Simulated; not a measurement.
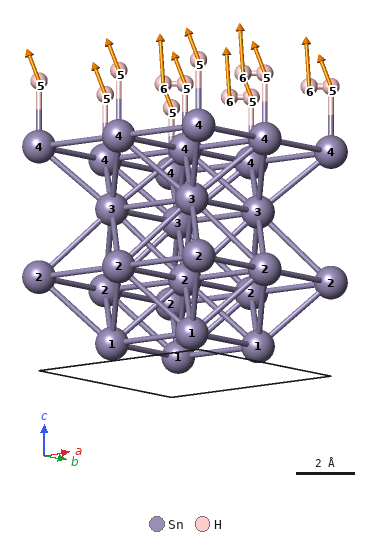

This is a constrained relaxation of a slab of composition Sn$_{2}$H (cut from the I4/mmm phase). The starting structure is drawn; orange arrows show the displacements, at their true length.

Style: ball-and-stick. Shown: the 2 × 2 repeat of the cell, outlined in the plane, without the vacuum, from a free direction.

Case: H2 put at a top Sn site. The slab is the (1 1 0) face of Sn with H2 on it. 2 atoms are held fixed.

Level of theory: DFT PBEsol, scalar-relativistic, plane waves, PAW. Set-up: plane-wave cutoff 420 eV; k-point mesh 9 × 9 × 1; occupations gaussian; smearing width 0.1 eV; no spin polarisation; dipole correction; atoms relaxed in a fixed cell; force threshold 0.03 eV/Å; at most 70 steps.

Which element moves most?

Answer. Hydrogen: up to 1.77 Å, against 0.06 Å for tin.

What happened in the run?

Answer. After 13 accepted moves (16 points after the start) the energy has fallen by 0.500 eV per cell of the calculation. The largest force component left free by the constraints goes from 1 to 0.0041 eV/Å. The line search rejected the trial step at point 11 of the run, counted from 0. 2 steps only repeated the SCF at the same geometry. The forces were under the threshold at step 9 (counted from 0), but the run went on from there. H6 moves most: 1.77 Å along the normal (+c). By element the largest moves are H 1.77 Å, Sn 0.06 Å. The cell doesn't change. Some distances before and after: Sn4–H5 2.300 → 3.473 Å, Sn3–Sn4 3.325 → 3.392 Å, Sn3–Sn4 (another image) 3.325 → 3.268 Å, Sn2–Sn3 3.512 → 3.554 Å. The run took 6.8 min on 2 threads of Intel(R) Xeon(R) Platinum 8488C (Sapphire Rapids) (shared host), peak memory 0.75 GiB.

Limits of the set-up: the periodic images lie only 3.4 Å apart, so the values are limited by the cell's size.
